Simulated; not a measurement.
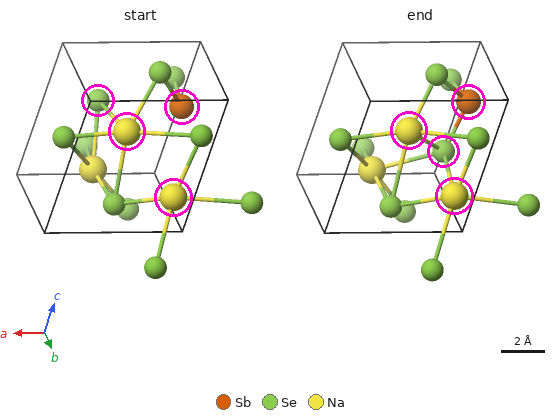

The two relaxed end points of a path for a defect cell of composition Na₃SbSe₃ with a Se vacancy (7 atoms in the cell). The picture is a ball-and-stick view of the simulation cell (origin moved), seen from a free direction. The atoms that move most are ringed. Bonds to atoms that aren't drawn are left out.

Theory: DFT, PAW plane waves, PBE.

The input:
```yaml
crystal:
  lattice:
    - [-3.776868, 3.776868, 3.776868]
    - [3.776868, -3.776868, 3.776868]
    - [3.776868, 3.776868, -3.776868]
  atoms:
    - { symbol: Sb, position: [-0.00326095, -0.00800064, -0.00683405] }
    - { symbol: Se, position: [0.37540052, 0.37560063, 0.37870324] }
    - { symbol: Se, position: [0.62170624, 0.00692144, 0.00074918] }
    - { symbol: Se, position: [-0.00504692, 0.61826246, 0.00037488] }
    - { symbol: Na, position: [-0.001453, 0.4991536, 0.49933713] }
    - { symbol: Na, position: [0.50152778, -0.00142928, 0.4998191] }
    - { symbol: Na, position: [0.49858795, 0.49510997, -0.00256232] }
kpoints:
  mp_grid: { grid: [3, 3, 3] }
magnetization:
  spin_polarized: false
scf:
  occupations: { method: cold, width: 0.15 }
hamiltonian:
  pseudopotentials: { kind: paw }
  xc: pbe
basis:
  ecutwfc: 420
neb:
  images: 3
  relax_end_points: true
  climbing: true
  f_tol: 0.1
  max_iterations: 40
  order_check: false
  final_atoms:
    - { symbol: Sb, position: [-0.00326095, -0.00800064, -0.00683405] }
    - { symbol: Se, position: [0.37540052, 0.37560063, 0.37870324] }
    - { symbol: Se, position: [-0.0006384, -0.00136383, -0.38154139] }
    - { symbol: Se, position: [-0.00504692, 0.61826246, 0.00037488] }
    - { symbol: Na, position: [-0.001453, 0.4991536, 0.49933713] }
    - { symbol: Na, position: [0.50152778, -0.00142928, 0.4998191] }
    - { symbol: Na, position: [0.49858795, 0.49510997, -0.00256232] }
```

Run as
```bash
dft run input.yaml --threads 4 --pin off --max-ram 8192MiB --backend cpu --events-out ev --progress --plain --runs-dir out
```

What barrier does the band find between them, and by what path?

Answer. The two ends have the same energy, and the highest point, image 2, lies 0.40 eV above the start. A Se atom travels furthest, 3.94 Å from end to end, along [−3 0 −2], on a path that bends up to 0.11 Å away from the straight line. At the highest image its nearest neighbour (Sb) is 2.52 Å away, against 2.60 Å at the start, and the surrounding atoms stand up to 0.84 Å off the mean of their end positions. The band converged in 15 iterations. The largest component of the band force went from 1.2 to 0.02 eV/Å. The climbing image converged on the top of the path. Its curvatures weren't checked. The force threshold of 0.1 eV/Å is loose, so the barrier is approximate.

Energies of the converged images:

| image | path (Å) | E (eV) |
| --- | --- | --- |
| 0 | 0.00 | 0.000 |
| 1 | 1.29 | 0.129 |
| 2 | 2.59 | 0.399 |
| 3 | 3.99 | 0.132 |
| 4 | 5.40 | 0.000 |

The geometry at the top of the path:

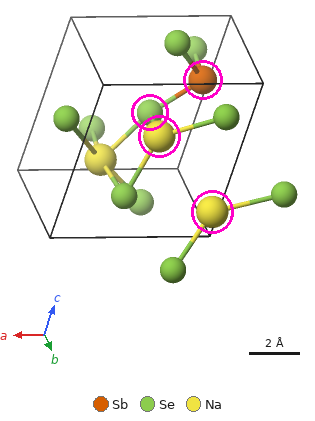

Limits of the set-up: the periodic images lie only 6.5 Å apart, so the values are limited by the cell's size.

Time and hardware: the run behind this (7 atoms in its input) needed 3.3 min on 4 threads (processor not recorded). The program was a development build.
